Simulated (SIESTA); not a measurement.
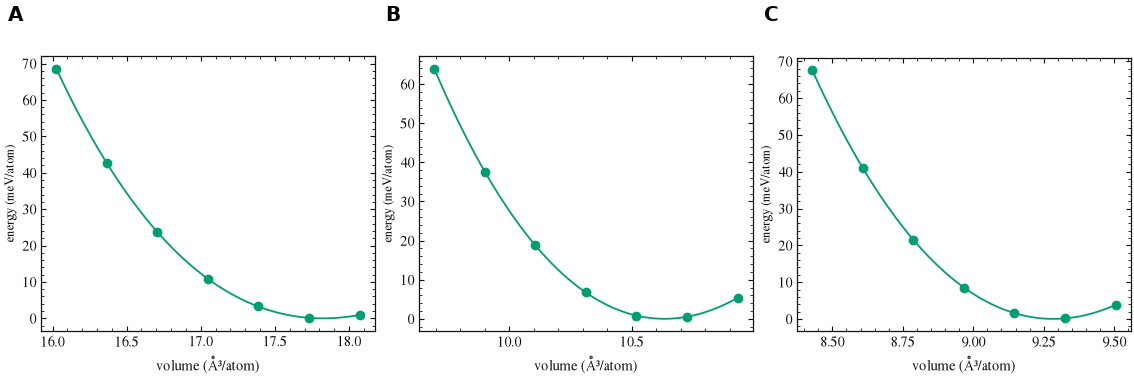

Each panel shows the energy against volume for one of these solids: Ag, Fm-3m (No. 225); BN, P6_3/mmc (No. 194); SiC, P6_3mc (No. 186).

Computed with SIESTA 5.4.2: DFT in numerical atomic orbitals with pseudopotentials, no spin polarisation; energies at scaled volumes of the given cell, shape and fractions fixed, counted from the fit's minimum, third-order Birch-Murnaghan fit. Level: PBE.

**Match the panels to the solids.**

A is Ag (energy from 0.06 meV/atom to 68.60 meV/atom, V0 17.82 Å³/atom, B0 91.6 GPa); B is SiC (energy from 0.50 meV/atom to 63.96 meV/atom, V0 10.63 Å³/atom, B0 213 GPa); C is BN (energy from 0.17 meV/atom to 67.62 meV/atom, V0 9.284 Å³/atom, B0 240 GPa).

For Ag, limits of the calculation: mulliken charges mean little with such far-reaching orbitals; short basis over semicore shells.

For BN, limits of the calculation: mulliken charges mean little with such far-reaching orbitals; the atomic fractions, and in a volume scan the shape, are frozen while scaling, which makes layered, chain and framework solids too stiff.

For SiC, limits of the calculation: mulliken charges mean little with such far-reaching orbitals; the atomic fractions, and in a volume scan the shape, are frozen while scaling, which makes layered, chain and framework solids too stiff.

Time and hardware: 3 timed runs behind this (PBE equation of state) took 1.9 to 16 min of wall time each, on one thread of Arm Neoverse V2 or Intel Xeon 6975P-C (Granite Rapids). The hosts were shared, so the times are rough.
